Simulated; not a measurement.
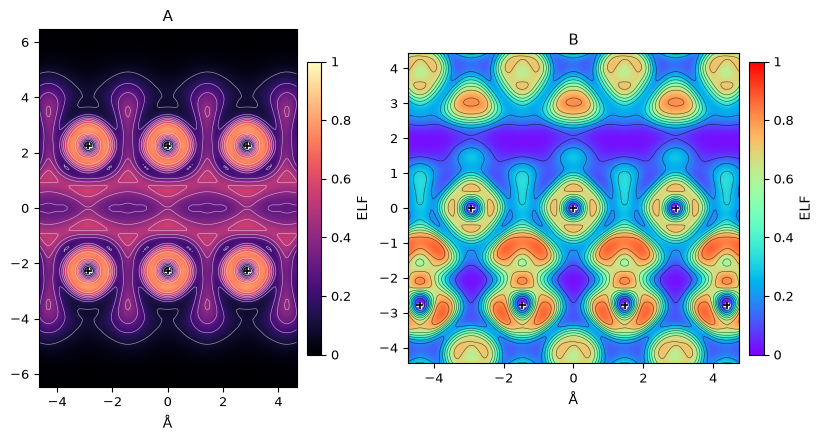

The ELF of 2 systems, each on a plane through atoms (crosses mark nuclei in the plane).

Level of theory: DFT PBE, scalar-relativistic, plane waves, PAW.

System 1: Ta (slab), the (010) plane of the calculation cell, a cut from vacuum to vacuum. Computed without spin polarisation; PAW files of the earlier set (soft_1).

System 2: WN₂, the (011) plane of the conventional cell. Space group P6₃/mmc; a cell that goes back to a database of computed crystals (as listed there, or changed since), not necessarily the ambient phase; PAW files of the earlier set (soft_1).

```
CELL_PARAMETERS angstrom
2.93115 0.00000 0.00000
-1.46557 2.53845 0.00000
0.00000 0.00000 7.78583
ATOMIC_POSITIONS crystal
W 0.33333 0.66667 0.75000
W 0.66667 0.33333 0.25000
N 0.00000 0.00000 0.90964
N 0.00000 0.00000 0.09036
N 0.00000 0.00000 0.40964
N 0.00000 0.00000 0.59036
```

**Which map belongs to which system?**

Panel A is system 1, Ta: the plane holds Ta. Ta–Ta (2.87 Å): the ELF is about 0.35 at the midpoint. Panel B is system 2, WN₂: the plane holds W and N. W–W (2.93 Å): the ELF is about 0.30 at the midpoint (no localised pair shows between them).

Wall times: PBE relaxation (3 atoms), 16 s on one thread of AMD EPYC 9B45 (Zen 5); PBE cell relaxation (6 atoms), 45 s on 2 threads of Arm Neoverse N1. The times give a sense of scale, and aren't a controlled comparison. The hosts were shared, so the times are rough. The program was a development build.
